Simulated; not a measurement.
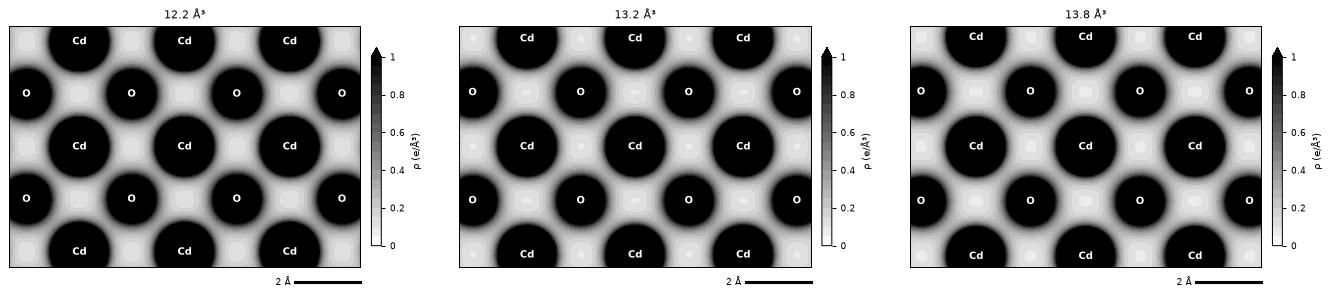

CdO. The valence pseudo-density of cells scaled evenly to different volumes (given per atom above each panel), on the (101) plane of each (indices in the axes of the cell below), at one length scale and on one colour scale.

Method: Kohn-Sham DFT of a periodic cell, revPBE with D4, built-in PAW.

The density is the valence pseudo-density of a PAW calculation; it isn't the true density close to the nuclei.

The largest cell:

```xyz
2
Lattice="0.0000 2.3956 2.3956 2.3956 0.0000 2.3956 2.3956 2.3956 0.0000" Properties=species:S:1:pos:R:3 pbc="T T T"
Cd    0.0000    0.0000    0.0000
O     2.3956    2.3956    2.3956
```

| volume (Å³/atom) | Cd–O contact in the plane (Å) | ρ at its midpoint (e/Å³) | pressure (GPa) | 
| --- | --- | --- | --- |
| 12.19 | 2.302 | 0.397 | 12.8 | 
| 12.45 | 2.318 | ? | ? | 
| 13.23 | 2.365 | 0.345 | −0.1 | 
| 13.75 | 2.396 | 0.322 | −4.7 | 

Question: Estimate the missing row, and compare with the calculation.

Answer: Over the known rows ln ρ falls by 2.23 per Å of Cd–O distance (a least-squares line), which gives 0.383 e/Å³ at 2.318 Å; the calculation gives 0.383 e/Å³. For the pressure, a straight line in volume between the neighbouring rows gives 9.6 GPa; the calculation gives 9.1, lower because pressure rises ever faster on compression.

Cost: 4 timed runs behind this (revPBE+D4 single point; inputs of 2 atoms) took 1.2 to 1.3 s of wall time each, on 2 threads of Arm Neoverse V1. Launch command: `dft run input.yaml --threads 2 --pin off --max-ram 5120MiB --backend cpu --events-out ev --progress --plain --runs-dir out`. The hosts were shared, and the program was a development build.
